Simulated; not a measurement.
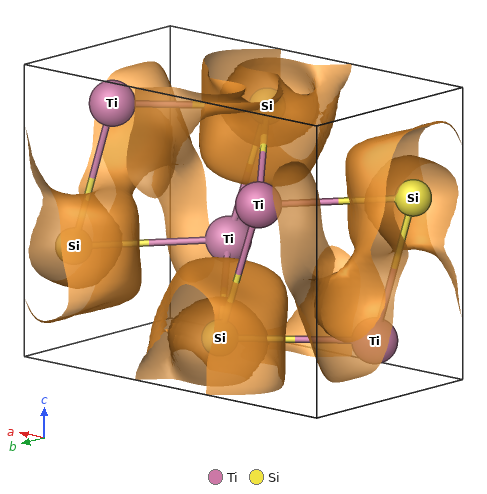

The picture shows: TiSi. Isosurface of the electron localisation function at 0.65 (orange), seen at an oblique angle. Only the valence region is drawn (cores and ρ < 0.01 e/Å³ removed). Sticks mark near contacts.

Space group Pnma; a structure from a database of computed crystals, not necessarily the ambient phase; computed without spin polarisation.

Method: DFT PBE, scalar-relativistic, plane waves, PAW.

In a PAW calculation such maps are meaningful between the atoms, not at the nuclei.

> Identify the bonds, lone pairs and shells in this picture.

The ELF exceeds this value in channels that run through the cell in one direction, counted in one cell of 8 atoms. Regions shared between cells count once.

Values along the shortest contacts:
Si–Si (2.41 Å): the ELF peaks at about 0.75 between the atoms. Ti–Si (2.57 Å): the ELF peaks at about 0.75 in the valence shell of Si, 0.9 Å from its nucleus, and is about 0.35 at the midpoint.

> How much charge does the calculation move between the atoms?

Electrons move from Ti towards Si. Bader charges: Ti +1.16 and Si −1.16 e.

A run of the PBE single point behind this (8 atoms in its input) needed 2.3 min (wall time) on 4 threads (processor not recorded). The command was `dft run input.yaml --threads 4 --pin off --max-ram 10240MiB --backend cpu --events-out ev --progress --plain --runs-dir out`. The program was a development build.
